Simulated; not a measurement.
System: Sr₃SbN, space group Pm-3m (No. 221).

The given structure:
```cif
data_structure
_symmetry_space_group_name_H-M 'P 1'
_symmetry_Int_Tables_number 1
_cell_length_a 5.1950
_cell_length_b 5.1950
_cell_length_c 5.1950
_cell_angle_alpha 90.000
_cell_angle_beta 90.000
_cell_angle_gamma 90.000
_cell_volume 140.20
loop_
_atom_site_label
_atom_site_type_symbol
_atom_site_fract_x
_atom_site_fract_y
_atom_site_fract_z
_atom_site_occupancy
Sr1 Sr 0.00000 0.50000 0.50000 1
Sr2 Sr 0.50000 0.50000 0.00000 1
Sr3 Sr 0.50000 0.00000 0.50000 1
Sb1 Sb 0.00000 0.00000 0.00000 1
N1 N 0.50000 0.50000 0.50000 1
```

Method: volume and cell lengths of one structure relaxed by several density functionals; plane waves with PAW datasets, Γ-centred k mesh. All runs: no spin polarisation.

occupations Gaussian; smearing width 0.01 eV.

The space group named is that of the starting cell.

Describe the result: the volume by functional. The cases: PBEsol; PBE; PBE+D3(BJ).

PBEsol gives 27.04 Å³/atom, PBE+D3(BJ) 27.19 Å³/atom and PBE 28.23 Å³/atom.

| functional | volume (Å³/atom) | gap on the k mesh (eV) |
| --- | --- | --- |
| PBEsol | 27.04 | 0.180 |
| PBE | 28.23 | 0.290 |
| PBE+D3(BJ) | 27.19 | 0.217 |

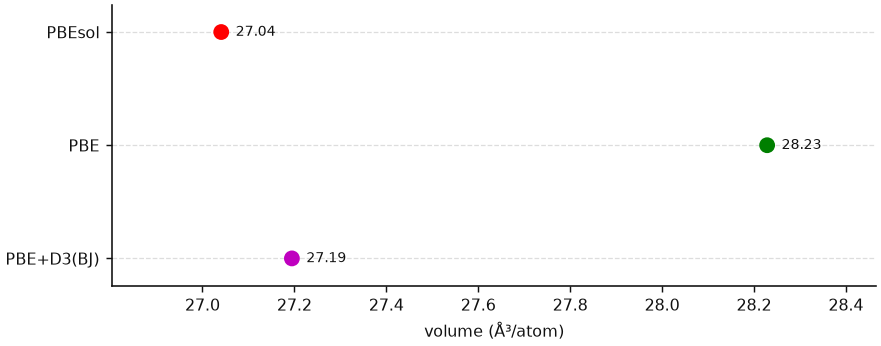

Caveats: a crossing between the sampled k points may be missed.

Wall times with 5 atoms in the input, where recorded: PBE cell relaxation, 32 s; PBEsol cell relaxation, 37 s; PBE+D3(BJ) cell relaxation, 37 s. They ran on one thread of Arm Neoverse V2. Launch command: `dft run input.yaml --threads 1 --pin off --max-ram 2560MiB --backend cpu --events-out ev --progress --plain --runs-dir out`. Each time covers all that its run computed. The hosts were shared, and the program was a development build.
